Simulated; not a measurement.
SiC: single-point calculation

The run: single-point calculation of SiC (slab, 8 atoms in the cell). Method and program: DFT PBE, scalar-relativistic, plane waves, PAW, PAW set soft_1, no spin polarisation.

The structure derives from an entry of the Crystallography Open Database. Figures and captions count atoms from 1; the log counts them from 0 in places.

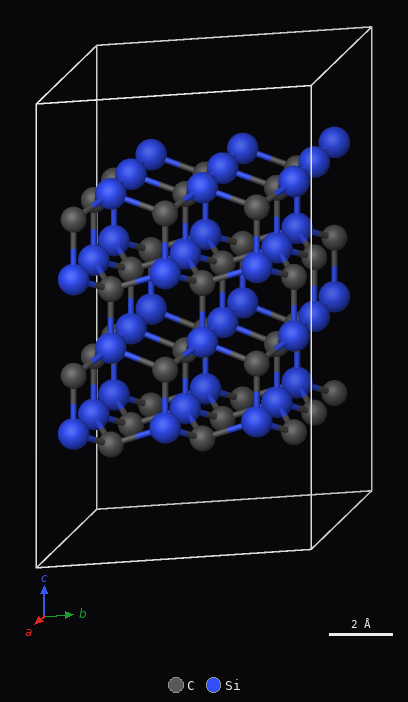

**Figure 1.** The structure as given in the input (ball-and-stick view of the 3 × 3 repeat of the cell, with the vacuum cut short, seen slightly off an axis). An atom can appear more than once, as a periodic image.

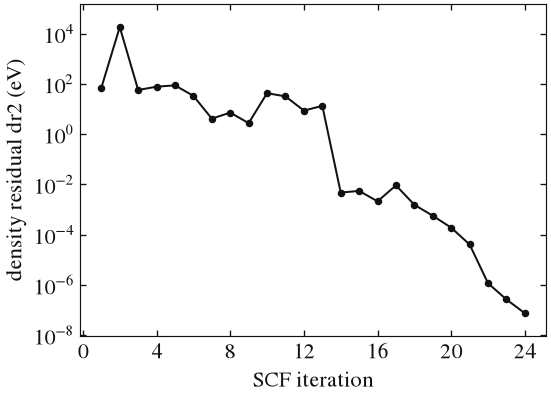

**Figure 2.** Convergence of the self-consistent field: density residual dr2 against the SCF iteration. The residual falls unevenly and jumps up by a factor of two or more 3 times on the way down.

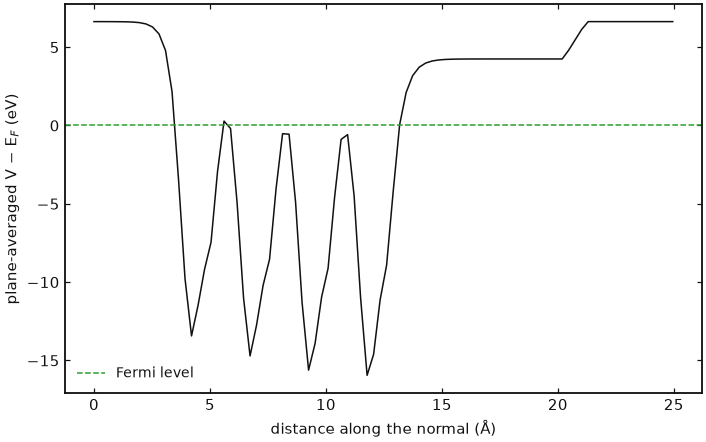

**Figure 3.** Plane average of the electrostatic potential energy of an electron across the cell, from the Fermi level. The vacuum level lies 4.25 eV above the Fermi level on the upper side and 6.63 eV on the lower.

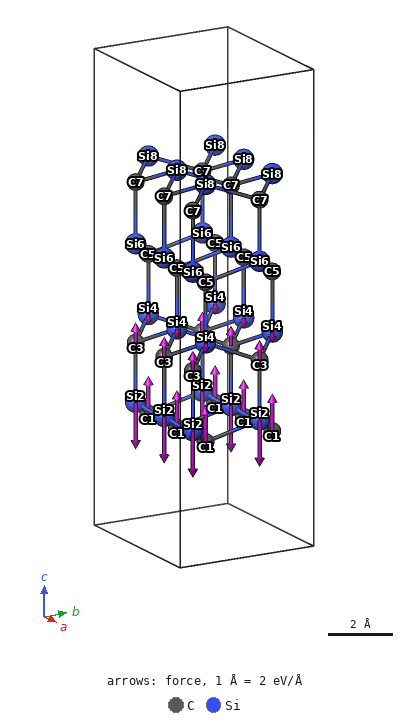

**Figure 4.** Forces on the atoms as pink arrows (ball-and-stick view of the 3 × 2 repeat of the cell, with the vacuum cut short, seen slightly off an axis; atoms are numbered from 1 in the order of the input); the smallest are left out. The largest act on Si2 (3.02 eV/Å); C1 (2.41 eV/Å); C3 (1.29 eV/Å). The geometry is not a stationary point of this energy.

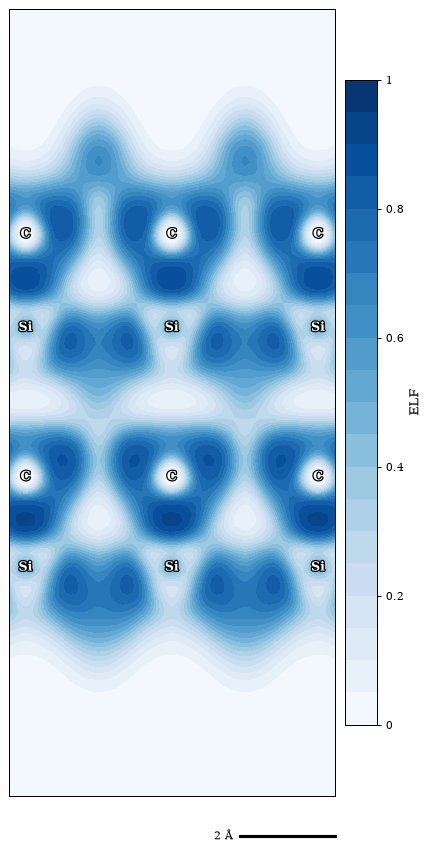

**Figure 5.** ELF on the (100) plane of the calculation cell, a cut from vacuum to vacuum. The section cuts through Si and C sites. Core electrons are frozen (PAW), so the fields are smoothed inside the atomic spheres.

The input and output of the run follow.

Input:
```yaml
crystal:
  lattice:
    - [3.0920147208, 0.0, 0.0]
    - [-1.5460073604, 2.6777632971, 0.0]
    - [0.0, 0.0, 25.2337106667]
  atoms:
    - { symbol: C, position: [0.3333333333, 0.6666666667, 0.1585181051] }
    - { symbol: Si, position: [0.6666666667, 0.3333333333, 0.1834768895] }
    - { symbol: C, position: [0.6666666667, 0.3333333333, 0.2590546646] }
    - { symbol: Si, position: [0.3333333333, 0.6666666667, 0.284013449] }
    - { symbol: C, position: [0.3333333333, 0.6666666667, 0.3607902149] }
    - { symbol: Si, position: [0.6666666667, 0.3333333333, 0.3842867907] }
    - { symbol: C, position: [0.6666666667, 0.3333333333, 0.4623551549] }
    - { symbol: Si, position: [0.3333333333, 0.6666666667, 0.4848161584] }
basis:
  ecutwfc: 420
kpoints:
  mp_grid: { grid: [9, 9, 1] }
hamiltonian:
  xc: pbe
  pseudopotentials: { kind: paw, paw: { folder: soft_1 } }
scf:
  occupations: { method: gaussian, width: 0.05 }
output:
  forces: true
  eigenvalues: true
  write_density: true
  write_potential: true
  elf: true
  volumetric_format: npy
efield:
  axis: 3
  dipole_correction: true
  ramp_width: 0.04
```

Launched with:
```bash
dft run input.yaml --threads 1 --pin off --max-ram 3072MiB --backend cpu --events-out ev --progress --plain --runs-dir out
```

What the program printed:
```
Engine: dft, x86_64-unknown-linux-gnu
Pseudopotentials: kind: paw
Pseudopotential: C, paw, valence charge 4, recommended cutoff 420 eV (normal), [file]
Pseudopotential: Si, paw, valence charge 4, recommended cutoff 420 eV (normal), [file]
Functional definition: PBE
  parameter kappa = 0.804
  parameter beta = 0.06672455060314922
  exchange = pbe_x(kappa = kappa, mu = beta*pi^2/3)
  correlation = pbe_c(beta = beta)
Crystal: 8 atoms, lattice volume = 208.927 Å³
Basis set: ecut = 420 eV, 4057 PW (Γ), exchange–correlation on 48×48×360 points (8 copies of the dense FFT grid, shifted against one another)
Bands: 24, of which v1, the nominal top of the filled ones, is band 16 counted from 1 (15 counted from 0)
Symmetry: 6 space group operations
Space group: P3m1 (ITA 156), of the structure as read, at distance tolerance 5.9e-5 Å
k-points: 12 of 81 (time reversal used)
Non-local potential: C, projectors of the file, l = 0: 2, l = 1: 2, l = 2: 1
Non-local potential: Si, projectors of the file, l = 0: 2, l = 1: 2, l = 2: 1
PAW form: soft (Blöchl's): semilocal exchange-correlation on the pseudo side does not see the compensation charge
PAW one-centre angular grid: C, 110 points (default); XC on 64 Gauss nodes
PAW one-centre angular grid: Si, 110 points (default); XC on 64 Gauss nodes
Initial density: superposition of atomic densities (neutral atoms: chi_scale 0, normalization atom)
Initial wavefunctions: pseudopotential atomic-orbital guess
Functional: x = pbe(κ = 0.804, μ = 0.2195149727645171), c = pbe(β = 0.06672455060314922)
SCF iter   1: F=—  HF=-3553.591325 eV  |F-HF|=—  |Δ(HF+E_count)|=         —  Δρ=9.84e-2  dr2=7.03e1  ethr=3.10e-3  p=0.000 e·Å  D=3.50e-8 V/Å  ΔV_dip=-0.00 eV  dr2_dipole=2.90e1  V_vac-E_F(+/−)=7.86/7.86 eV  ⟨swp⟩=9.2  Hψ=2146  notcnv=0  defer=6
efield: sawtooth ramp at fractional position 0.8017 (placed from the atoms, in the widest stretch of the axis that holds none; the zero of the levels goes with the place), width 0.0400; the density the first Hamiltonian is built on has a dipole p = 0.000 e·Å; the dipole correction subtracts the counter field D = 3.50e-8 V/Å, which shifts the + side's vacuum level by -0.00 eV against the − side's; the planar-averaged density in the ramp window peaks in size at 9.3e-8 e/Å³
preconditioner: auto → none  [insulator: Δε(μ)=2.577 eV  Ē_g=12.058 eV  σ=0.050 eV  W_gap=1.00  n_scr=16 (ndim 8)  ℏωp=14.5 eV  f_vac=0.513  D(μ)=0.00/eV (n_scr^D=0)  ε∞_Penn≈2.5]
SCF iter   2: F=—  HF=-4495.619841 eV  |F-HF|=—  |Δ(HF+E_count)|=    9.42e2  Δρ=3.44e-1  dr2=1.83e4  ethr=3.10e-3  p=4.089 e·Å  D=3.54e0 V/Å  ΔV_dip=-89.37 eV  dr2_dipole=1.79e4  V_vac-E_F(+/−)=-14.88/74.50 eV  ⟨swp⟩=35.3  Hψ=9578  notcnv=0  defer=75  recentre
preconditioner: auto → LDOS  [insulator: Δε(μ)=0.072 eV  Ē_g=13.281 eV  σ=0.050 eV  W_gap=0.64  n_scr=16 (ndim 8)  ℏωp=14.1 eV  f_vac=0.527  D(μ)=2.66/eV (n_scr^D=12)  ε∞_Penn≈2.1  β→1.0]
SCF iter   3: F=—  HF=-3550.342800 eV  |F-HF|=—  |Δ(HF+E_count)|=    9.45e2  Δρ=8.48e-2  dr2=5.73e1  ethr=3.10e-3  p=0.082 e·Å  D=7.11e-2 V/Å  ΔV_dip=-1.79 eV  dr2_dipole=2.40e1  V_vac-E_F(+/−)=6.97/8.75 eV  ⟨swp⟩=16.7  Hψ=3870  notcnv=0  defer=38
SCF iter   4: F=—  HF=-3549.938802 eV  |F-HF|=—  |Δ(HF+E_count)|=   4.04e-1  Δρ=7.51e-2  dr2=7.75e1  ethr=3.10e-3  p=0.127 e·Å  D=1.10e-1 V/Å  ΔV_dip=-2.78 eV  dr2_dipole=3.80e1  V_vac-E_F(+/−)=6.97/9.76 eV  ⟨swp⟩=10.6  Hψ=1360  notcnv=0  defer=32
SCF iter   5: F=—  HF=-3548.802157 eV  |F-HF|=—  |Δ(HF+E_count)|=    1.14e0  Δρ=5.90e-2  dr2=8.75e1  ethr=3.10e-3  p=0.246 e·Å  D=2.13e-1 V/Å  ΔV_dip=-5.37 eV  dr2_dipole=4.94e1  V_vac-E_F(+/−)=4.27/9.64 eV  ⟨swp⟩=6.8  Hψ=900  notcnv=0  defer=25
SCF iter   6: F=—  HF=-3545.156058 eV  |F-HF|=—  |Δ(HF+E_count)|=    3.65e0  Δρ=2.99e-2  dr2=3.34e1  ethr=3.10e-3  p=0.291 e·Å  D=2.52e-1 V/Å  ΔV_dip=-6.36 eV  dr2_dipole=1.61e1  V_vac-E_F(+/−)=1.52/7.84 eV  ⟨swp⟩=9.3  Hψ=1355  notcnv=0  defer=31
SCF iter   7: F=—  HF=-3544.567355 eV  |F-HF|=—  |Δ(HF+E_count)|=   5.89e-1  Δρ=1.12e-2  dr2=4.16e0  ethr=3.10e-3  p=0.326 e·Å  D=2.82e-1 V/Å  ΔV_dip=-7.12 eV  dr2_dipole=1.46e0  V_vac-E_F(+/−)=0.02/7.08 eV  ⟨swp⟩=8.0  Hψ=883  notcnv=0  defer=24
SCF iter   8: F=—  HF=-3544.577942 eV  |F-HF|=—  |Δ(HF+E_count)|=   1.06e-2  Δρ=1.26e-2  dr2=7.21e0  ethr=3.10e-3  p=0.321 e·Å  D=2.78e-1 V/Å  ΔV_dip=-7.02 eV  dr2_dipole=3.06e0  V_vac-E_F(+/−)=-0.23/6.74 eV  ⟨swp⟩=1.9  Hψ=394  notcnv=0  defer=22
SCF iter   9: F=—  HF=-3544.532444 eV  |F-HF|=—  |Δ(HF+E_count)|=   4.55e-2  Δρ=6.46e-3  dr2=2.75e0  ethr=3.10e-3  p=0.321 e·Å  D=2.78e-1 V/Å  ΔV_dip=-7.02 eV  dr2_dipole=2.40e0  V_vac-E_F(+/−)=-0.21/6.76 eV  ⟨swp⟩=1.8  Hψ=276  notcnv=0  defer=24
SCF iter  10: F=—  HF=-3544.786908 eV  |F-HF|=—  |Δ(HF+E_count)|=   2.54e-1  Δρ=2.69e-2  dr2=4.28e1  ethr=3.10e-3  p=0.267 e·Å  D=2.32e-1 V/Å  ΔV_dip=-5.84 eV  dr2_dipole=2.88e1  V_vac-E_F(+/−)=1.16/6.99 eV  ⟨swp⟩=6.4  Hψ=574  notcnv=0  defer=25  recentre
SCF iter  11: F=—  HF=-3544.843076 eV  |F-HF|=—  |Δ(HF+E_count)|=   5.62e-2  Δρ=2.55e-2  dr2=3.19e1  ethr=3.10e-3  p=0.188 e·Å  D=1.63e-1 V/Å  ΔV_dip=-4.11 eV  dr2_dipole=1.83e1  V_vac-E_F(+/−)=2.36/6.44 eV  ⟨swp⟩=8.0  Hψ=701  notcnv=0  defer=22
SCF iter  12: F=—  HF=-3544.475232 eV  |F-HF|=—  |Δ(HF+E_count)|=   3.68e-1  Δρ=1.23e-2  dr2=8.67e0  ethr=3.10e-3  p=0.126 e·Å  D=1.09e-1 V/Å  ΔV_dip=-2.75 eV  dr2_dipole=5.13e0  V_vac-E_F(+/−)=3.93/6.67 eV  ⟨swp⟩=6.5  Hψ=566  notcnv=0  defer=25
SCF iter  13: F=—  HF=-3544.452495 eV  |F-HF|=—  |Δ(HF+E_count)|=   2.27e-2  Δρ=1.60e-2  dr2=1.34e1  ethr=3.10e-3  p=0.127 e·Å  D=1.10e-1 V/Å  ΔV_dip=-2.78 eV  dr2_dipole=8.32e0  V_vac-E_F(+/−)=4.05/6.83 eV  ⟨swp⟩=4.8  Hψ=441  notcnv=0  defer=22
SCF iter  14: F=—  HF=-3544.402949 eV  |F-HF|=—  |Δ(HF+E_count)|=   4.95e-2  Δρ=1.16e-3  dr2=4.75e-3  ethr=3.10e-3  p=0.117 e·Å  D=1.01e-1 V/Å  ΔV_dip=-2.55 eV  dr2_dipole=1.92e-4  V_vac-E_F(+/−)=4.16/6.70 eV  ⟨swp⟩=1.9  Hψ=371  notcnv=0  defer=18
SCF iter  15: F=—  HF=-3544.401638 eV  |F-HF|=—  |Δ(HF+E_count)|=   1.31e-3  Δρ=9.45e-4  dr2=5.53e-3  ethr=1.48e-5  p=0.114 e·Å  D=9.90e-2 V/Å  ΔV_dip=-2.50 eV  dr2_dipole=3.33e-3  V_vac-E_F(+/−)=4.18/6.68 eV  ⟨swp⟩=3.8  Hψ=542  notcnv=0  defer=18
SCF iter  16: F=—  HF=-3544.401447 eV  |F-HF|=—  |Δ(HF+E_count)|=   1.91e-4  Δρ=3.66e-4  dr2=2.13e-3  ethr=1.48e-5  p=0.111 e·Å  D=9.63e-2 V/Å  ΔV_dip=-2.43 eV  dr2_dipole=6.70e-4  V_vac-E_F(+/−)=4.21/6.64 eV  ⟨swp⟩=2.3  Hψ=316  notcnv=0  defer=20
SCF iter  17: F=—  HF=-3544.401499 eV  |F-HF|=—  |Δ(HF+E_count)|=   5.17e-5  Δρ=4.22e-4  dr2=9.17e-3  ethr=6.65e-6  p=0.110 e·Å  D=9.54e-2 V/Å  ΔV_dip=-2.41 eV  dr2_dipole=5.00e-3  V_vac-E_F(+/−)=4.24/6.64 eV  ⟨swp⟩=1.8  Hψ=305  notcnv=0  defer=18  recentre
SCF iter  18: F=—  HF=-3544.401469 eV  |F-HF|=—  |Δ(HF+E_count)|=   3.03e-5  Δρ=1.90e-4  dr2=1.55e-3  ethr=6.65e-6  p=0.109 e·Å  D=9.48e-2 V/Å  ΔV_dip=-2.39 eV  dr2_dipole=8.04e-4  V_vac-E_F(+/−)=4.24/6.63 eV  ⟨swp⟩=1.8  Hψ=297  notcnv=0  defer=18
SCF iter  19: F=—  HF=-3544.401470 eV  |F-HF|=—  |Δ(HF+E_count)|=   1.26e-6  Δρ=1.25e-4  dr2=5.67e-4  ethr=4.85e-6  p=0.109 e·Å  D=9.44e-2 V/Å  ΔV_dip=-2.38 eV  dr2_dipole=3.36e-4  V_vac-E_F(+/−)=4.24/6.63 eV  ⟨swp⟩=2.3  Hψ=298  notcnv=0  defer=18
SCF iter  20: F=—  HF=-3544.401467 eV  |F-HF|=—  |Δ(HF+E_count)|=   3.27e-6  Δρ=6.15e-5  dr2=1.90e-4  ethr=1.77e-6  p=0.109 e·Å  D=9.44e-2 V/Å  ΔV_dip=-2.38 eV  dr2_dipole=1.14e-4  V_vac-E_F(+/−)=4.25/6.63 eV  ⟨swp⟩=1.1  Hψ=281  notcnv=0  defer=18
SCF iter  21: F=—  HF=-3544.401469 eV  |F-HF|=—  |Δ(HF+E_count)|=   2.68e-6  Δρ=2.57e-5  dr2=4.08e-5  ethr=5.93e-7  p=0.109 e·Å  D=9.44e-2 V/Å  ΔV_dip=-2.38 eV  dr2_dipole=2.53e-5  V_vac-E_F(+/−)=4.25/6.63 eV  ⟨swp⟩=1.2  Hψ=281  notcnv=0  defer=18
SCF iter  22: F=—  HF=-3544.401410 eV  |F-HF|=—  |Δ(HF+E_count)|=   5.98e-5  Δρ=6.54e-6  dr2=1.17e-6  ethr=1.27e-7  p=0.109 e·Å  D=9.44e-2 V/Å  ΔV_dip=-2.38 eV  dr2_dipole=6.28e-7  V_vac-E_F(+/−)=4.25/6.63 eV  ⟨swp⟩=1.3  Hψ=286  notcnv=0  defer=18
SCF iter  23: F=—  HF=-3544.401410 eV  |F-HF|=—  |Δ(HF+E_count)|=   1.97e-7  Δρ=5.66e-6  dr2=2.65e-7  ethr=3.65e-9  p=0.109 e·Å  D=9.44e-2 V/Å  ΔV_dip=-2.38 eV  dr2_dipole=1.12e-7  V_vac-E_F(+/−)=4.25/6.63 eV  ⟨swp⟩=2.2  Hψ=428  notcnv=0  defer=18
SCF iter  24: F=-3544.401410 eV  HF=-3544.401410 eV  |F-HF|=5.29e-8  |Δ(HF+E_count)|=   5.44e-9  Δρ=4.18e-6  dr2=7.48e-8  ethr=3.13e-10  p=0.109 e·Å  D=9.44e-2 V/Å  ΔV_dip=-2.38 eV  dr2_dipole=1.12e-8  V_vac-E_F(+/−)=4.25/6.63 eV  ⟨swp⟩=32.0  Hψ=4592  notcnv=0
SCF 1 converged in 24 iterations: F = -3544.401410 eV  dr2 = 7.48e-8
  greatest PAW one-centre occupation: 0.664 electrons in one spin orbital (limit 2), on the C atom at site 0 (counted from 0), in its partial waves of l = 0
WARN: The input density's exchange-correlation potential varies sharply where the density is thin. Do not read a vacuum level from v_tot or v_xc, or from such a field of the output density. On a cell that repeats whose density bears no net charge and no dipole along the vacuum's axis use v_es (v_loc + v_h of the components); under efield.dipole_correction with no amplitude use v_es + v_field, which holds any external_charges[].barrier, or the levels of the report's work_function block, which leave it out; under a non-zero efield.amplitude the vacuum is tilted and has no level; on a cell that repeats and bears such a dipole with no correction it is tilted too, and efield.dipole_correction with no amplitude gives each side of its ramp a level where efield: is served; in a cell that repeats whose density bears a net charge (total_charge, or a fill off its count) it is curved and has none; of a slab under crystal.periodic whose density bears no net charge use v_es, which has a level on each side, short of where the two are joined; of another it falls or rises all the way out and has none; of a slab beside external_charges read slab_vacuum_level instead, which it has where they leave it neutral. The grid or the basis barely resolves most such structure, and the values can differ between equally converged runs; as a rule a tighter scf.convergence.dr2_threshold does not remove it. Where the density itself ripples (under the LDA too) a higher basis.ecutwfc lessens it. The files hold the spikes' plane waves up to the density's cutoff. Files: v_tot and the like, and their columns of v_z.tsv (output.write_potential); v_xc and the like, and their columns of v_comp_z.tsv (output.write_potential_components); where files of the output density stand in their place, no point of their own thin density is over the threshold below, and this is of outcome.potential() and, of a run that writes arrays (npy), the arrays of these names. Measured: with its Gaussian average of σ = 0.25 Å subtracted twice, the exchange-correlation potential is over 0.1 eV at 17 of the grid points where the equally averaged density (valence and model cores) is under 1e-3 e/Å³, and 0.145 eV at the most among them, at an averaged density of 3.5e-7 e/Å³. See output.write_potential in the manual, Limitations
SCF converged after 24 iterations
Free energy (F): -3544.401410 eV
Harris-Foulkes:  -3544.401410 eV  (|F-HF|=5.29e-8)
Internal energy: -3544.393405 eV  (E = F + TS)
E sigma→0 (E₀):  -3544.397408 eV
Entropy (-TS):   -0.008005 eV (-1.001 meV/atom)
Fermi energy:    0.882279 eV
Dipole field:    D = 0.094508 V/Å  (p = 0.109119 e·Å, saw-weighted, corrected)
Work function:   Φ+ = 4.2474 eV   Φ− = 6.6321 eV
Levels:          The Fermi level and band energies are counted from a zero that moves with the ramp; work functions are not
--- Per-component energies (eV) ---
  E_band       = -181.564720
  E_kinetic    = 521.496837
  E_local      = -17412.079376  (includes V_loc(G=0)·N_el)
  E_nonlocal   = 181.728122
  E_hartree    = 8495.848424
  E_xc         = -417.661568
  E_vxc        = -427.981295  (∫ρ·V_xc dr)
  E_paw        = -2445.497506  (= ΣΔE_a)
  E_vpaw       = -36.390087  (= ΣTr[D̂ρ^β])
  E_aug_tail   = 0.000211  (compensation charges beyond the density's cutoff)
  E_efield     = 0.005156  (sawtooth field / dipole correction)
  E_vefield    = -0.027599  (∫n·V_field dr)
  E_ewald      = 7531.766294
  E_smearing   = -0.008005  (= −TS)
  E_closure    = -0.000000  (closes the sum)
  Σ components = -3544.401410   (vs F -3544.401410, Δ=0.00e0)
--- Forces (eV/Å), atoms counted from 1 ---
  atom   1  C      0.00000000     0.00000000     2.40918847
  atom   2  Si     0.00000000    -0.00000000    -3.02102356
  atom   3  C      0.00000000    -0.00000000     1.29144787
  atom   4  Si    -0.00000000     0.00000000    -0.68329251
  atom   5  C     -0.00000000     0.00000000    -0.00227925
  atom   6  Si     0.00000000    -0.00000000     0.00176909
  atom   7  C      0.00000000    -0.00000000     0.00339148
  atom   8  Si    -0.00000000     0.00000000     0.00078302
  max |Σ_I F_I| component: 1.54e-5 eV/Å
--- Band table (eV; the first three rows and the last of 12) ---
  k-point 0: bands = ["-15.5149", "-14.4996", "-13.3990", "-11.6614", "-7.8306", "-5.4876", "-2.8659", "-1.7174", "-1.7174", "-1.1361", "-1.1361", "-0.4607", "-0.4607", "0.2431", "1.0557", "1.0557", "1.0824", "4.5614", "4.8904", "5.5265", "6.2372", "6.3433", "6.3433", "6.6003"]
  k-point 1: bands = ["-15.3059", "-14.2950", "-13.2019", "-11.4623", "-7.6553", "-5.3602", "-2.9358", "-2.6811", "-2.0223", "-1.9387", "-1.4308", "-1.3822", "-0.6906", "0.0697", "0.5381", "0.8299", "1.1121", "4.9333", "5.1210", "5.7565", "5.9605", "6.4899", "6.7192", "6.8448"]
  k-point 2: bands = ["-14.6908", "-13.6953", "-12.6295", "-10.8832", "-7.2028", "-5.3820", "-4.4713", "-4.1315", "-3.2087", "-2.6442", "-2.4571", "-1.9277", "-1.4987", "-1.2026", "0.3261", "0.7563", "0.9832", "3.9401", "4.7576", "5.5143", "5.7310", "6.3883", "6.8166", "7.1959"]
  k-point 11: bands = ["-11.4588", "-11.2895", "-10.6507", "-8.8244", "-7.8389", "-7.5943", "-6.7823", "-6.6466", "-5.8473", "-5.6433", "-4.9216", "-3.5253", "-3.3412", "-3.1890", "-1.9637", "0.8979", "1.2799", "2.8183", "4.7154", "5.3283", "6.4983", "6.5881", "7.8123", "7.8592"]
```

Key numbers:

```tsv
quantity	value
outcome	converged
electrons treated	32
free energy	−3544.4014 eV
work function, top face	4.25 eV
work function, bottom face	6.63 eV
Fermi energy	0.882 eV
gap on the k-point mesh	none (metallic)
work function (upper face)	4.25 eV
largest force (length of the vector)	3.021 eV/Å
hardware	1 thread of Intel Xeon (Sapphire Rapids), 32 GiB of memory available, shared host
wall time	15 s
peak memory	0.44 GiB
```

Notes on the run: the exchange-correlation potential is rough where the density is thin.
